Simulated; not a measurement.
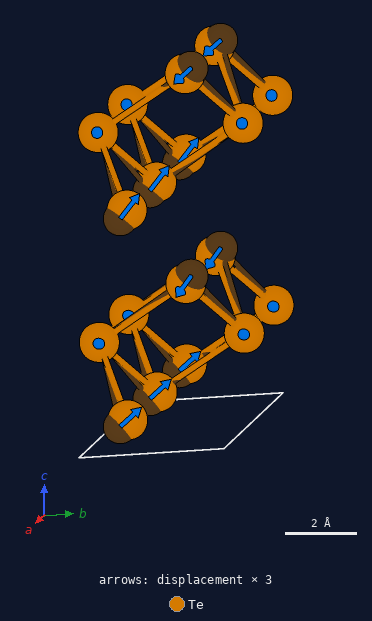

A relaxation of a slab of composition Te (cut from the P3_221 phase). The starting structure is drawn faded, the final one solid; blue arrows show the displacements, 3 times their true length.

A ball-and-stick model of the 2 × 1 repeat of the cell, outlined in the plane, without the vacuum, seen slightly off an axis.

Case: (0 0 1) slab, atoms relaxed. The slab is the (0 0 1) face of Te.

Level of theory: DFT PBE+D3(BJ), scalar-relativistic, plane waves, PAW. (plane-wave cutoff 420 eV; k-point mesh 9 × 9 × 1; occupations gaussian; smearing width 0.1 eV; no spin polarisation; dipole correction; atoms relaxed in a fixed cell; force threshold 0.02 eV/Å; at most 60 steps)

What happened in the run?

Answer. Over 7 geometry steps the energy falls by 0.515 eV per cell of the calculation. Largest force component: 0.84 eV/Å at the start, 0.011 eV/Å at the end. The largest moves relative to the layer's centre, 0.31 Å, are those of Te atoms. The lattice vectors keep their values. Near-neighbour distances that change, for instance: Te–Te 2.914 → 3.486 Å, Te–Te 3.348 → 3.060 Å, Te–Te 2.914 → 3.067 Å. Among the angles between lasting bonds that change: Te–Te–Te 101.5° → 90.5°, Te–Te–Te 169.2° → 179.8°, Te–Te–Te 100.0° → 90.3°. The run took roughly 11 core-minutes on a shared host.
